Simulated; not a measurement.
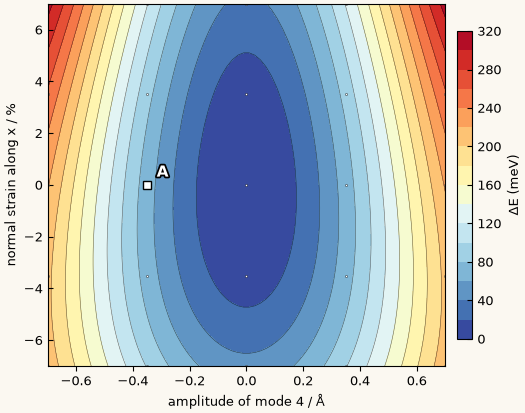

Sr (P6_3/mmc, No. 194; 2 atoms in the cell). 
- The energy is mapped over a normal mode and a strain (zone-centre modes of the 2-atom cell of this scan) (x along [1 0 0], y along [1 2 0], z along [0 0 1] of the conventional cell).
- The first coordinate is: amplitude of mode 4 (43 cm⁻¹), largest displacement in the unstrained cell; the second: normal strain along x.
- Nothing is relaxed (the pattern is fixed in fractional coordinates).
- The scan uses a 5 × 5 grid; 15 points were computed and 10 follow by symmetry.
- Points are written as (first, second).
- All energies are given in meV per cell relative to the lowest grid point.
- Computed with DFT PBEsol, scalar-relativistic, plane waves, PAW. Settings: cutoff 420 eV, k-mesh 12×12×8 in the order of the run's cell vectors, gaussian smearing 0.15 eV, no spin polarisation.

Drawn: filled contours, dots at the grid points, the point A. Between grid points the surface is interpolated.

> Is A at rest? If not, where is it pushed?

A, at (−0.35 Å, 0.0 %), is not a stationary point. The computed force is 380 meV for each Å towards larger values of the first coordinate and 2.5 meV for each 1 % towards smaller values of normal strain along x.

Cost: the run behind this (2 atoms in its input) needed 4.9 min (wall time) on one thread of Arm Neoverse V2. The command was `dft run input.yaml --threads 1 --pin off --max-ram 2048MiB --backend cpu --events-out ev --progress --plain --runs-dir out`. The host was shared, so the time is rough. The program was a development build.
